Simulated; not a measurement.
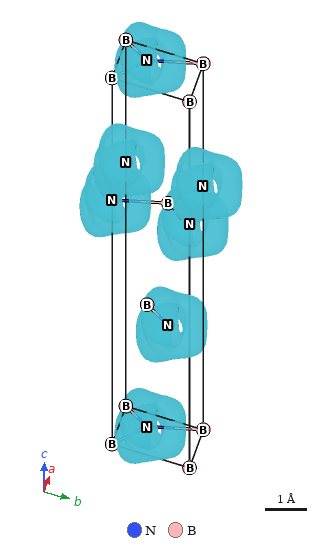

The picture shows: BN. Isosurface of the electron localisation function at 0.75 (cyan), seen at an oblique angle. Core shells and regions of very low density are left out. Sticks mark near contacts.

Space group R3m; a structure from a database of computed crystals, not necessarily the ambient phase; computed pressure about 15 GPa in this cell.

Level of theory: Kohn-Sham DFT of a periodic cell, PBE0, built-in PAW.

Core electrons are frozen (PAW), and the valence fields are smoothed inside the atomic spheres.

```
N B
1.0
     2.45116    0.00000    0.00000
    -1.22558    2.12277    0.00000
     0.00000    0.00000    9.91224
N B
3 3
Direct
  0.66667 0.33333 0.00057
  0.33333 0.66667 0.33390
  0.00000 0.00000 0.66724
  0.00000 0.00000 0.00033
  0.66667 0.33333 0.33366
  0.33333 0.66667 0.66700
```

> Describe the localisation domains.

The ELF exceeds this value in three regions on N in which the atom's valence shell and bonds are merged, counted in one cell of 6 atoms. Regions shared between cells count once.

Values along the shortest contacts:
B–N (1.42 Å): the ELF peaks at about 0.95 between the atoms: a polar covalent bond.

> Does the calculation give a band gap?

It is gapped, with a Kohn–Sham gap of 6.4 eV on the k-point mesh (the band edges may lie off the mesh, which would make the gap smaller).

Run time: the PBE0 single point behind this (2 atoms in its input) took 6.9 s of wall time on 2 threads of Arm Neoverse V2, with a peak memory of 0.57 GiB. Launch command: `dft run input.yaml --threads 2 --pin off --max-ram 5632MiB --backend cpu --events-out ev --progress --plain --runs-dir out`. The host was shared, and the program was a development build.
